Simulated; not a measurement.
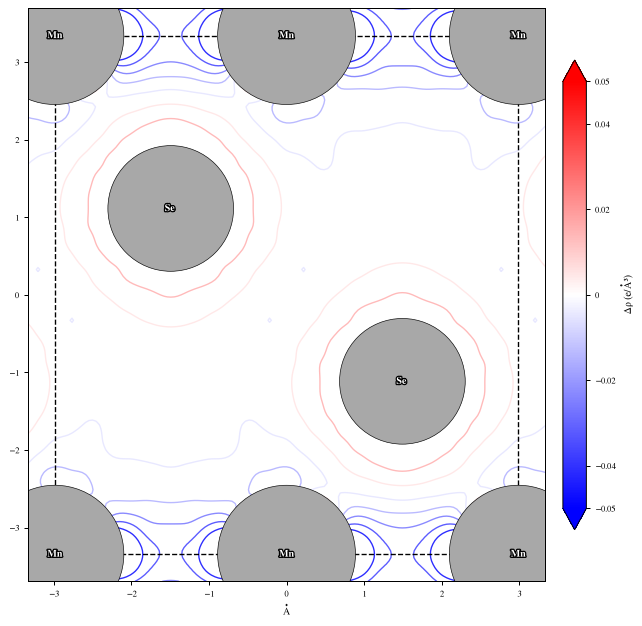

MnSe. Difference of the valence pseudo-densities of two functionals at the same geometry, on the (110) plane of the calculation cell: r2SCAN less PBE.

Both computed with an electronic-structure code (plane waves, PAW), on the same k-point mesh. Grey discs cover the atomic cores.

> Where does the change of functional move the electrons?

Against PBE, r2SCAN gives less density around Mn (−0.015 e/Å³ on average at 1.0 Å from the nucleus), more density around Se (+0.017 e/Å³ on average at 1.0 Å from the nucleus) and a change of +0.004 e/Å³ at the midpoint of Mn–Se.

Cost: of two timed runs behind this (inputs of 4 atoms), the shorter needed 64 s of wall time and the longer 2.9 min, on one thread of Arm Neoverse V1. The hosts were shared, so the times are rough. The program was a development build.
